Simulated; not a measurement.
## HgTe: geometry relaxation (part 1 of 2)

- system: HgTe (2 atoms in the cell)
- method: DFT PBE, scalar-relativistic, plane waves, PAW, no spin polarisation

The structure was made by swapping elements on the sites of another compound; it need not be a known phase. It belongs to a series of runs on one base structure; here: Cd -> Hg on all its sites, cell and atoms relaxed.

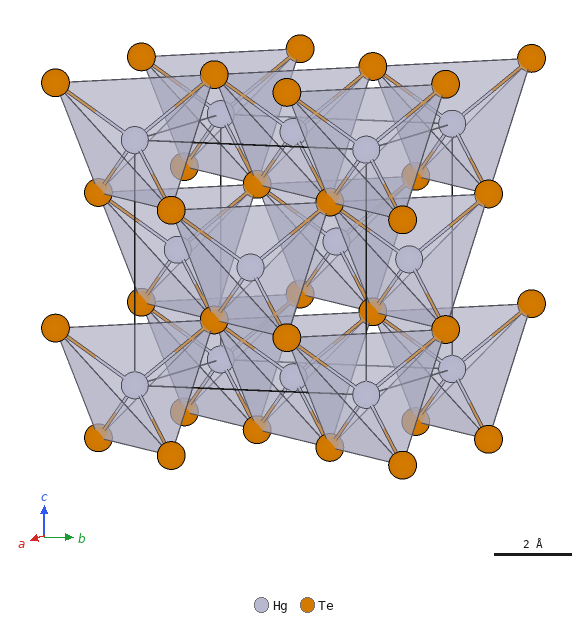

The structure as given in the input (polyhedral view of the cell 4 times as large as that of the calculation, set on its symmetry axes, seen slightly off an axis; polyhedra are completed across the faces of the cell).

Summary

- outcome: converged
- space group (tolerance 0.01 Å): F-43m (216)
- electrons treated: 36
- free energy: −20793.7497 eV
- Fermi energy: 7.492 eV
- gap on the k-point mesh: none (metallic)
- pressure: 0.01 GPa
- final volume: 73.52 Å³
- largest force (length of the vector) at the end: under 0.001 eV/Å
- final cell: a = 4.702 Å, b = 4.702 Å, c = 4.702 Å, α = 60.00°, β = 60.00°, γ = 60.00°
- hardware: 2 threads of Intel Xeon (Granite Rapids), 32 GiB of memory available, shared host
- wall time: 28 s (CPU time 55 s)
- peak memory: 0.53 GiB

Notes

Spin–orbit coupling is left out, which matters for Hg.

The input
```yaml
crystal:
  lattice:
    - [0.0, 3.2135799716, 3.2135799716]
    - [3.2135799716, 0.0, 3.2135799716]
    - [3.2135799716, 3.2135799716, 0.0]
  atoms:
    - { symbol: Hg, position: [0.0, 0.0, 0.0] }
    - { symbol: Te, position: [0.25, 0.25, 0.25] }
basis:
  ecutwfc: 420
kpoints:
  mp_grid: { grid: [12, 12, 12] }
hamiltonian:
  xc: pbe
scf:
  occupations: { method: gaussian, width: 0.1 }
output:
  forces: true
  stress: true
  eigenvalues: true
  write_density: true
  write_potential: true
  elf: true
  volumetric_format: npy
relax:
  adjacent_minimum: "off"
  f_tol: 0.01
  max_steps: 60
  cell: { stress_tol: 0.1 }
```

Launch command:
```bash
dft run input.yaml --threads 2 --pin off --max-ram 5120MiB --backend cpu --events-out ev --progress --plain --runs-dir out
```

Output
```
Engine: dft, x86_64-unknown-linux-gnu
Pseudopotentials: kind: paw
Pseudopotential: Hg, paw, valence charge 20, recommended cutoff 420 eV (normal), Hg.paw
Pseudopotential: Te, paw, valence charge 16, recommended cutoff 420 eV (normal), Te.paw
Functional definition: PBE
  parameter kappa = 0.804
  parameter beta = 0.06672455060314922
  exchange = pbe_x(kappa = kappa, mu = beta*pi^2/3)
  correlation = pbe_c(beta = beta)
Crystal: 2 atoms, lattice volume = 66.374 Å³
Basis set: ecut = 420 eV, 1291 PW (Γ), exchange–correlation on 64×64×64 points (8 copies of the dense FFT grid, shifted against one another)
Bands: 22, of which v1, the nominal top of the filled ones, is band 18 counted from 1 (17 counted from 0)
Symmetry: 24 space group operations
Space group: F-43m (ITA 216), of the structure as read, at distance tolerance 4.0e-5 Å
k-points: 72 of 1728 (time reversal used)
Non-local potential: Hg, projectors of the file, l = 0: 3, l = 1: 2, l = 2: 2, l = 3: 1
Non-local potential: Te, projectors of the file, l = 0: 2, l = 1: 2, l = 2: 2, l = 3: 2
PAW form: soft (Blöchl's): semilocal exchange-correlation on the pseudo side does not see the compensation charge
PAW one-centre angular grid: Hg, 590 points (default); XC on 64 Gauss nodes
PAW one-centre angular grid: Te, 590 points (default); XC on 64 Gauss nodes
Initial density: superposition of atomic densities (neutral atoms: chi_scale 0, normalization atom), corrected by the library's trained network
Initial wavefunctions: pseudopotential atomic-orbital guess
Functional: x = pbe(κ = 0.804, μ = 0.2195149727645171), c = pbe(β = 0.06672455060314922)
SCF iter   1: F=—  HF=-20793.657702 eV  |F-HF|=—  |Δ(HF+E_count)|=         —  Δρ=1.21e-3  dr2=2.06e-3  ethr=1.77e-3  ⟨swp⟩=5.9  Hψ=7426  notcnv=0
preconditioner: auto → none  [insulator: Δε(μ)=0.457 eV  Ē_g=10.700 eV  σ=0.100 eV  W_gap=0.80  n_scr=14 (ndim 8)  ℏωp=19.3 eV  f_vac=0.178  D(μ)=0.03/eV (n_scr^D=0)  ε∞_Penn≈4.3]
SCF iter   2: F=—  HF=-20793.657448 eV  |F-HF|=—  |Δ(HF+E_count)|=   2.54e-4  Δρ=5.36e-4  dr2=2.26e-4  ethr=5.73e-6  ⟨swp⟩=2.3  Hψ=2934  notcnv=0
SCF iter   3: F=—  HF=-20793.657531 eV  |F-HF|=—  |Δ(HF+E_count)|=   8.32e-5  Δρ=2.35e-4  dr2=3.43e-5  ethr=6.28e-7  ⟨swp⟩=2.1  Hψ=2207  notcnv=0
SCF iter   4: F=—  HF=-20793.657576 eV  |F-HF|=—  |Δ(HF+E_count)|=   4.57e-5  Δρ=8.35e-5  dr2=4.43e-6  ethr=9.54e-8  ⟨swp⟩=2.0  Hψ=2214  notcnv=0
SCF iter   5: F=—  HF=-20793.657590 eV  |F-HF|=—  |Δ(HF+E_count)|=   1.34e-5  Δρ=1.63e-5  dr2=1.32e-7  ethr=1.23e-8  ⟨swp⟩=2.0  Hψ=2233  notcnv=0
SCF iter   6: F=-20793.657591 eV  HF=-20793.657591 eV  |F-HF|=1.57e-8  |Δ(HF+E_count)|=   7.75e-7  Δρ=2.43e-6  dr2=4.01e-9  ethr=2.78e-10  ⟨swp⟩=11.9  Hψ=11885  notcnv=0
SCF 1 converged in 6 iterations: F = -20793.657591 eV  dr2 = 4.01e-9
  greatest PAW one-centre occupation: 1.000 electrons in one spin orbital (limit 2), on the Hg atom at site 0 (counted from 0), in its partial waves of l = 0
relax step   1: F+E_penalty+E_count = -20793.65759063 eV  Δ(F+E_penalty+E_count) = +0.000e0 eV  max|allowed force component| = 7.401e-17 eV/Å  Δτ_max = 0.0000 Å  P = +4.574 GPa  Ω = 66.374 Å³  (6 SCF iters, dr2 threshold 1.00e-7 eV, accepted)
Crystal: 2 atoms, lattice volume = 76.562 Å³
Basis set: ecut = 420 eV, 1459 PW (Γ), exchange–correlation on 64×64×64 points (8 copies of the dense FFT grid, shifted against one another)
Initial density: handed on by an earlier stage of this run
Initial wavefunctions: those handed on with the density
iter 1 solved again at ethr=5.64e-5 eV; its pass at ethr=3.10e-3 eV (dr2=2.03e-2 eV) is discarded
SCF iter   1: F=—  HF=-20793.740844 eV  |F-HF|=—  |Δ(HF+E_count)|=         —  Δρ=4.33e-3  dr2=2.07e-2  ethr=5.64e-5  ⟨swp⟩=1.0  Hψ=10099  notcnv=0
preconditioner: auto → none  [insulator: Δε(μ)=0.311 eV  Ē_g=10.122 eV  σ=0.100 eV  W_gap=0.86  n_scr=14 (ndim 8)  ℏωp=18.0 eV  f_vac=0.226  D(μ)=0.03/eV (n_scr^D=0)  ε∞_Penn≈4.2]
SCF iter   2: F=—  HF=-20793.736601 eV  |F-HF|=—  |Δ(HF+E_count)|=   4.24e-3  Δρ=2.00e-3  dr2=3.55e-3  ethr=5.64e-5  ⟨swp⟩=2.0  Hψ=2301  notcnv=0
SCF iter   3: F=—  HF=-20793.735780 eV  |F-HF|=—  |Δ(HF+E_count)|=   8.21e-4  Δρ=7.57e-4  dr2=3.22e-4  ethr=9.85e-6  ⟨swp⟩=2.0  Hψ=2725  notcnv=0
SCF iter   4: F=—  HF=-20793.735953 eV  |F-HF|=—  |Δ(HF+E_count)|=   1.73e-4  Δρ=8.59e-5  dr2=4.30e-6  ethr=8.96e-7  ⟨swp⟩=2.0  Hψ=2233  notcnv=0
SCF iter   5: F=—  HF=-20793.735952 eV  |F-HF|=—  |Δ(HF+E_count)|=   9.74e-7  Δρ=2.11e-5  dr2=2.57e-7  ethr=1.19e-8  ⟨swp⟩=2.0  Hψ=2593  notcnv=0
SCF iter   6: F=-20793.735953 eV  HF=-20793.735953 eV  |F-HF|=4.15e-10  |Δ(HF+E_count)|=   4.06e-7  Δρ=4.54e-6  dr2=1.54e-8  ethr=5.56e-10  ⟨swp⟩=11.3  Hψ=11709  notcnv=0
SCF 2 converged in 6 iterations: F = -20793.735953 eV  dr2 = 1.54e-8
relax step   2: F+E_penalty+E_count = -20793.73595281 eV  Δ(F+E_penalty+E_count) = -7.836e-2 eV  max|allowed force component| = 1.388e-17 eV/Å  Δτ_max = 0.0000 Å  P = -1.229 GPa  Ω = 76.562 Å³  energy of the carried Pulay correction = -2.107e-3 eV  (6 SCF iters, dr2 threshold 2.00e-7 eV, accepted)
Crystal: 2 atoms, lattice volume = 74.152 Å³
iter 1 solved again at ethr=1.87e-6 eV; its pass at ethr=3.10e-3 eV (dr2=6.74e-4 eV) is discarded
SCF iter   1: F=—  HF=-20793.748066 eV  |F-HF|=—  |Δ(HF+E_count)|=         —  Δρ=8.67e-4  dr2=7.63e-4  ethr=1.87e-6  ⟨swp⟩=2.0  Hψ=9223  notcnv=0
preconditioner: auto → none  [insulator: Δε(μ)=0.348 eV  Ē_g=10.160 eV  σ=0.100 eV  W_gap=0.85  n_scr=14 (ndim 8)  ℏωp=18.3 eV  f_vac=0.205  D(μ)=0.03/eV (n_scr^D=0)  ε∞_Penn≈4.2]
SCF iter   2: F=—  HF=-20793.747908 eV  |F-HF|=—  |Δ(HF+E_count)|=   1.58e-4  Δρ=3.82e-4  dr2=1.23e-4  ethr=1.87e-6  ⟨swp⟩=2.0  Hψ=2161  notcnv=0
SCF iter   3: F=—  HF=-20793.747879 eV  |F-HF|=—  |Δ(HF+E_count)|=   2.93e-5  Δρ=1.54e-4  dr2=1.23e-5  ethr=3.40e-7  ⟨swp⟩=2.0  Hψ=2161  notcnv=0
SCF iter   4: F=-20793.747884 eV  HF=-20793.747884 eV  |F-HF|=1.46e-7  |Δ(HF+E_count)|=   5.02e-6  Δρ=1.72e-5  dr2=1.28e-7  ethr=5.56e-10  ⟨swp⟩=9.1  Hψ=12368  notcnv=0
SCF 3 converged in 4 iterations: F = -20793.747884 eV  dr2 = 1.28e-7
relax step   3: F+E_penalty+E_count = -20793.74788401 eV  Δ(F+E_penalty+E_count) = -1.193e-2 eV  max|allowed force component| = 1.995e-17 eV/Å  Δτ_max = 0.0000 Å  P = -0.263 GPa  Ω = 74.152 Å³  energy of the carried Pulay correction = -1.636e-3 eV  (4 SCF iters, dr2 threshold 2.00e-7 eV, accepted)
Crystal: 2 atoms, lattice volume = 73.522 Å³
iter 1 solved again at ethr=9.25e-8 eV; its pass at ethr=3.10e-3 eV (dr2=3.33e-5 eV) is discarded
SCF iter   1: F=—  HF=-20793.748502 eV  |F-HF|=—  |Δ(HF+E_count)|=         —  Δρ=2.52e-4  dr2=6.16e-5  ethr=9.25e-8  ⟨swp⟩=3.0  Hψ=9146  notcnv=0
eigensolver tolerance schedule calibrated: the retry pair's looser diagonalisation under-reported the residual by θ = 0.46 (0.10/decade); ethr = c·dr2/N_el runs at the constant in force after the calibration composes with the one it found (an armed cap, an earlier calibration), c = 9.7e-2
preconditioner: auto → none  [insulator: Δε(μ)=0.355 eV  Ē_g=10.209 eV  σ=0.100 eV  W_gap=0.84  n_scr=14 (ndim 8)  ℏωp=18.4 eV  f_vac=0.202  D(μ)=0.03/eV (n_scr^D=0)  ε∞_Penn≈4.2]
SCF iter   2: F=—  HF=-20793.748490 eV  |F-HF|=—  |Δ(HF+E_count)|=   1.23e-5  Δρ=1.13e-4  dr2=1.02e-5  ethr=9.25e-8  ⟨swp⟩=2.0  Hψ=2809  notcnv=0
SCF iter   3: F=—  HF=-20793.748488 eV  |F-HF|=—  |Δ(HF+E_count)|=   2.09e-6  Δρ=4.72e-5  dr2=1.14e-6  ethr=2.75e-8  ⟨swp⟩=2.0  Hψ=2161  notcnv=0
SCF iter   4: F=-20793.748488 eV  HF=-20793.748488 eV  |F-HF|=1.79e-8  |Δ(HF+E_count)|=   6.55e-7  Δρ=6.03e-6  dr2=1.76e-8  ethr=4.65e-10  ⟨swp⟩=11.3  Hψ=11793  notcnv=0
SCF 4 converged in 4 iterations: F = -20793.748488 eV  dr2 = 1.76e-8
relax step   4: F+E_penalty+E_count = -20793.74848842 eV  Δ(F+E_penalty+E_count) = -6.044e-4 eV  max|allowed force component| = 2.053e-17 eV/Å  Δτ_max = 0.0000 Å  P = +0.022 GPa  Ω = 73.522 Å³  energy of the carried Pulay correction = -1.510e-3 eV  (4 SCF iters, dr2 threshold 1.73e-7 eV, accepted)
Initial wavefunctions: pseudopotential atomic-orbital guess (no wavefunctions were taken with the density)
iter 1 solved again at ethr=9.26e-8 eV; its pass at ethr=3.10e-3 eV (dr2=3.34e-5 eV) is discarded
SCF iter   1: F=—  HF=-20793.744853 eV  |F-HF|=—  |Δ(HF+E_count)|=         —  Δρ=4.21e-4  dr2=6.24e-6  ethr=9.26e-8  ⟨swp⟩=4.0  Hψ=11788  notcnv=0
preconditioner: auto → none  [insulator: Δε(μ)=0.355 eV  Ē_g=10.215 eV  σ=0.100 eV  W_gap=0.84  n_scr=14 (ndim 8)  ℏωp=18.4 eV  f_vac=0.204  D(μ)=0.03/eV (n_scr^D=0)  ε∞_Penn≈4.2]
SCF iter   2: F=—  HF=-20793.748457 eV  |F-HF|=—  |Δ(HF+E_count)|=   3.60e-3  Δρ=2.09e-4  dr2=1.21e-6  ethr=1.73e-8  ⟨swp⟩=2.0  Hψ=2235  notcnv=0
SCF iter   3: F=—  HF=-20793.749669 eV  |F-HF|=—  |Δ(HF+E_count)|=   1.21e-3  Δρ=3.78e-5  dr2=1.19e-7  ethr=3.37e-9  ⟨swp⟩=2.3  Hψ=2615  notcnv=0
SCF iter   4: F=—  HF=-20793.749706 eV  |F-HF|=—  |Δ(HF+E_count)|=   3.69e-5  Δρ=1.06e-5  dr2=3.35e-8  ethr=3.31e-10  ⟨swp⟩=2.0  Hψ=2593  notcnv=0
SCF iter   5: F=—  HF=-20793.749708 eV  |F-HF|=—  |Δ(HF+E_count)|=   2.49e-6  Δρ=2.97e-6  dr2=2.44e-9  ethr=9.31e-11  ⟨swp⟩=2.0  Hψ=2224  notcnv=0
SCF iter   6: F=—  HF=-20793.749708 eV  |F-HF|=—  |Δ(HF+E_count)|=   1.90e-7  Δρ=4.72e-7  dr2=1.34e-10  ethr=6.79e-12  ⟨swp⟩=2.0  Hψ=2233  notcnv=0
SCF iter   7: F=-20793.749708 eV  HF=-20793.749708 eV  |F-HF|=3.64e-11  |Δ(HF+E_count)|=   2.43e-9  Δρ=7.36e-8  dr2=3.08e-12  ethr=1.00e-12  ⟨swp⟩=7.1  Hψ=7728  notcnv=0
SCF 5 converged in 7 iterations: F = -20793.749708 eV  dr2 = 3.08e-12
relax step   5: F+E_penalty+E_count = -20793.74970836 eV  Δ(F+E_penalty+E_count) = -1.220e-3 eV  max|allowed force component| = 2.486e-17 eV/Å  Δτ_max = 0.0000 Å  P = +0.009 GPa  Ω = 73.522 Å³  stress off target by 9.00e-3 GPa  SCF on the basis re-selected at this cell (its energy is not comparable with the rows above)  (7 SCF iters)
```

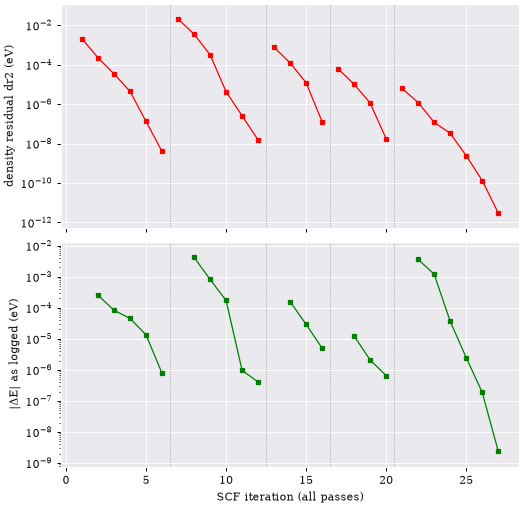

Convergence of the self-consistent field: density residual dr2 and size of the energy change against the SCF iteration. The dotted lines part the SCF passes of the relaxation: geometry steps, rejected trials and re-solves on a re-selected basis. The 5 passes take 4 to 7 iterations each, 27 in all.
